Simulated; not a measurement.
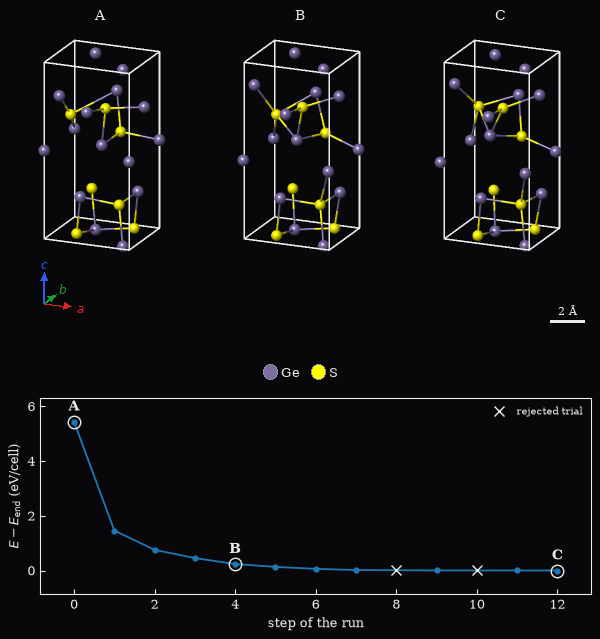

Frames of a relaxation of a defect cell of composition Ge₈S₇ (cell charge +2) (started half-way along a vacancy jump, in the symmetry of that start), marked on the history of the run. A ball-and-stick model of the cell of the calculation (origin shifted), seen slightly off an axis.

Computed with DFT PBE, scalar-relativistic, plane waves, PAW. (plane-wave cutoff 420 eV; k-point mesh 4 × 4 × 2; occupations gaussian; smearing width 0.05 eV; no spin polarisation; atoms relaxed in a fixed cell; force threshold 0.02 eV/Å; at most 60 steps)

Describe the path.

Answer. After 10 accepted moves (12 points after the start) the energy has fallen by 5.441 eV per cell of the calculation. The largest force component goes from 17 to 0.018 eV/Å. The line search rejected the trial steps at points 8, 10 of the run, counted from 0. A Ge atom moves most: 1.02 Å roughly along [−3 1 1]. Largest moves by element: Ge 1.02 Å, S 0.80 Å. The cell stays as it was. Some distances before and after: Ge–S 3.422 → 2.629 Å, Ge–S 1.697 → 2.474 Å, Ge–S 3.172 → 2.565 Å, Ge–S 3.100 → 2.495 Å. New bonds form: Ge–S (3.17 → 2.57 Å), Ge–S (3.42 → 2.63 Å). Among the angles between lasting bonds that change: Ge–S–Ge 106.1° → 136.0°, Ge–S–Ge 106.1° → 84.2°, Ge–S–Ge 96.4° → 117.0°. From step 0 to 4: a Ge atom moves most (0.71 Å), energy −5.205 eV per cell of the calculation. From step 4 to 12: an S atom moves most (0.64 Å), energy −0.236 eV per cell of the calculation.

```csv
step,"E − E(0), meV/atom","largest force component, eV/Å",note
0,0.00,16.9395,
1,-265.31,3.1804,
2,-312.51,1.0686,
3,-332.37,0.6106,
4,-346.97,0.4358,
5,-353.93,0.4340,
6,-358.66,0.2581,
7,-361.56,0.2051,
8,-361.37,0.1533,rejected
9,-362.53,0.0898,
10,-361.86,0.1141,rejected
11,-362.67,0.0355,
12,-362.72,0.0176,
```

Limits of the set-up: the periodic images lie only 5.8 Å apart, so the values are limited by the cell's size; the cell is charged, on a uniform background, and energies carry no finite-size correction.

Timing: the PBE relaxation behind this (15 atoms in its input) took 4.7 min of wall time on 4 threads of Arm Neoverse V1, with a peak memory of 1.2 GiB. Launch command: `dft run input.yaml --threads 4 --pin off --max-ram 9216MiB --backend cpu --events-out ev --progress --plain --runs-dir out`. The host was shared with other jobs. The program was a development build.
